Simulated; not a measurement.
ZrSe$_{2}$

The calculation's input:

```
crystal:
  lattice:
    - [3.8360375394, 0.0, 0.0]
    - [-1.9180187697, 3.322105959, 0.0]
    - [0.0, 0.0, 6.8911987082]
  atoms:
    - { symbol: Zr, position: [0.0, 0.0, 0.0] }
    - { symbol: Se, position: [0.3333333333, 0.6666666667, 0.2320013271] }
    - { symbol: Se, position: [0.6666666667, 0.3333333333, 0.7679986729] }
basis:
  ecutwfc: 420
kpoints:
  mp_grid: { grid: [12, 12, 6] }
hamiltonian:
  xc: pbe
scf:
  occupations: { method: gaussian, width: 0.02 }
output:
  forces: true
  stress: true
  eigenvalues: true
  write_density: true
  write_potential: true
  elf: true
  volumetric_format: npy
relax:
  adjacent_minimum: "off"
  f_tol: 0.01
  max_steps: 30
  cell: { stress_tol: 0.1, fix: [volume] }
```

Command:

```sh
dft run input.yaml --threads 1 --pin off --max-ram 2560MiB --backend cpu --events-out ev --progress --plain --runs-dir out
```

Below, planes, directions and counts refer to the conventional cell (a = 3.80 Å, b = 3.80 Å, c = 7.02 Å, α = 90.00°, β = 90.00°, γ = 120.00°).

The fields are those of the relaxed geometry.

Space group P-3m1; a structure taken from a database or generated by program, which may or may not match a known phase; changed on purpose from its base cell (volume × 1.03, shape and atoms relaxed).

The calculation used DFT PBE, scalar-relativistic, plane waves, PAW.

Core electrons are frozen (PAW), and the valence fields are smoothed inside the atomic spheres.

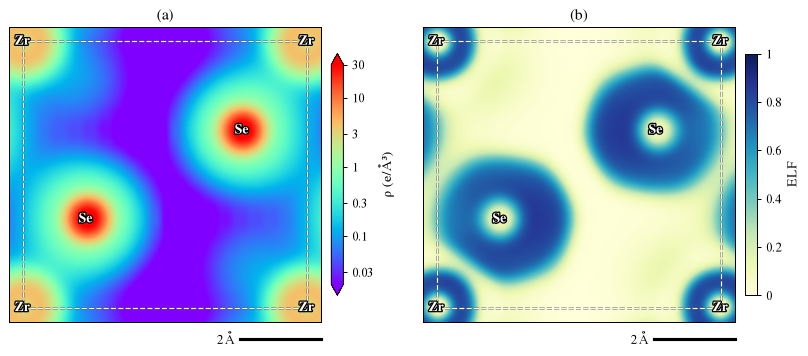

Figure 1. (a) valence pseudo-density; (b) ELF on the (110) plane of the conventional cell.

> Read the bonding off the picture.

- Atoms in the plane: Zr and Se.
- Zr–Se (2.70 Å): ρ is about 0.39 e/Å³ halfway; the ELF is about 0.45 at the midpoint.
- Between the atoms the lowest density in this plane is 0.004 e/Å³.
- The features right at Zr lie inside the PAW spheres, where the map follows smoothed inner orbitals and isn't to be read closely.

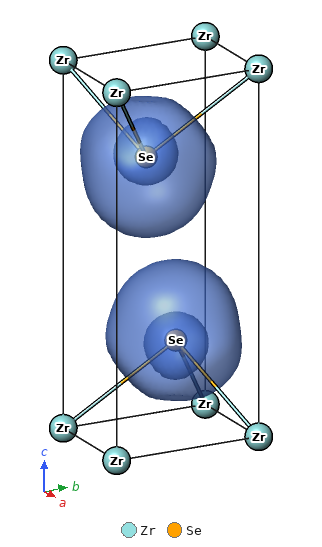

Figure 2. Isosurface of the electron localisation function at 0.7 (blue), seen slightly off an axis. Only the valence region is drawn (cores and ρ < 0.01 e/Å³ removed). Sticks mark near contacts.

> Identify the bonds, lone pairs and shells in this picture.

The surface consists of two regions wrapped around Se (the valence shell of each), counted in one cell of 3 atoms. Any copies at cell faces, edges or corners count once.

> Does the calculation give a band gap?

It is gapped, with a Kohn–Sham gap of 0.43 eV on the k-point mesh, an upper bound to the gap of this method.

Cost: the PBE fixed-volume relaxation behind this (3 atoms in its input) took 38 s of wall time on one thread of Intel Xeon 6975P-C (Granite Rapids), with a peak memory of 0.56 GiB. The host was shared with other jobs. The program was a development build.
